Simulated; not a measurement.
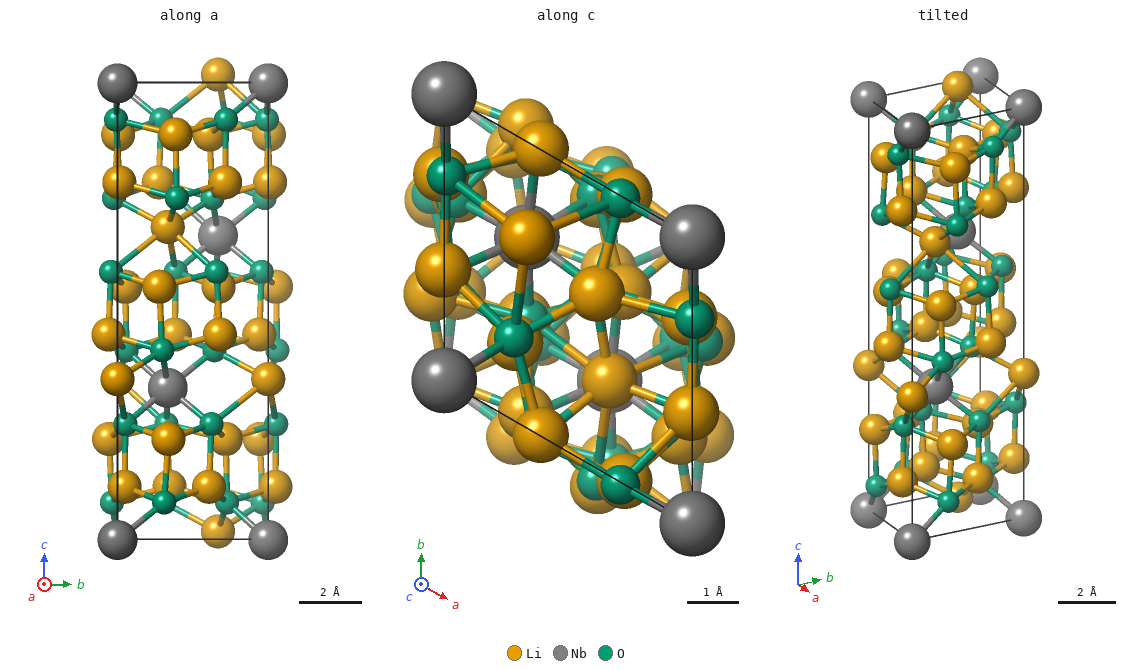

Crystal structure, ball-and-stick style, seen along the a axis, along the c axis and slightly off an axis. The lines enclose the conventional unit cell; boundary atoms appear with their images. Cell: a = 5.636 Å, b = 5.636 Å, c = 14.785 Å, α = 90.00°, β = 90.00°, γ = 120.00°.

Describe the arrangement of the atoms.

It has the composition Li7NbO6. The symmetry is that of R3 (No. 146), on a rhombohedral (trigonal R) lattice. One cell contains 21 Li, 3 Nb, 18 O, 42 atoms in all.

The model was built from a structure listed in the Materials Project. It was relaxed at fixed volume with the program, DFT PBEsol, scalar-relativistic, plane waves, PAW.

At this level of theory the run's own cell isn't at rest (stretched, at -5 GPa), so its distances can differ from those at equilibrium, the more so the softer the solid.

Time and hardware: the PBEsol fixed-volume relaxation behind this (14 atoms in its input) needed 62 s of wall time on 4 threads of AMD EPYC 7R43 (Zen 3), with a peak memory of 0.63 GiB. The host was shared, and the program was a development build.
